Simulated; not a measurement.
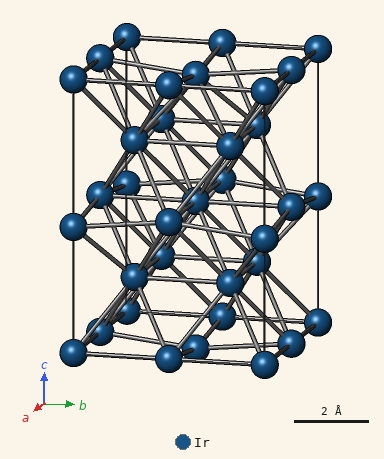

The figure gives a ball-and-stick picture of the atoms, viewed slightly off an axis. One conventional unit cell is outlined, and atoms on its boundary appear in each equivalent place. Some neighbours outside the box are added. Cell: a = 5.417 Å, b = 5.417 Å, c = 7.660 Å, α = 90.00°, β = 90.00°, γ = 90.00°.

What structure is drawn here?

The element is iridium. The symmetry is that of I4mm (No. 107), on a body-centred tetragonal lattice. The cell holds 16 atoms. Counting contacts within bonding distance, the coordination numbers are Ir 8 to 12 (mean 11.0). Some metal-metal contacts may not be counted. The bonds build a three-dimensional framework.

It goes back to a structure as deposited in the Crystallography Open Database. The cell was then strained or its atoms displaced on purpose. It was run through an electronic-structure code as a DFT input.

At this level of theory the run's own cell isn't at rest (compressed, at 5 GPa and forces up to 4.9 eV/Å), so its distances can differ from those at equilibrium, the more so the softer the solid.

Cost: the PBEsol single point behind this (8 atoms in its input) took 6.3 min of wall time on one thread of Intel Xeon at 2.5 GHz (Skylake/Cascade Lake), with a peak memory of 1.6 GiB. The host was shared, and the program was a development build.
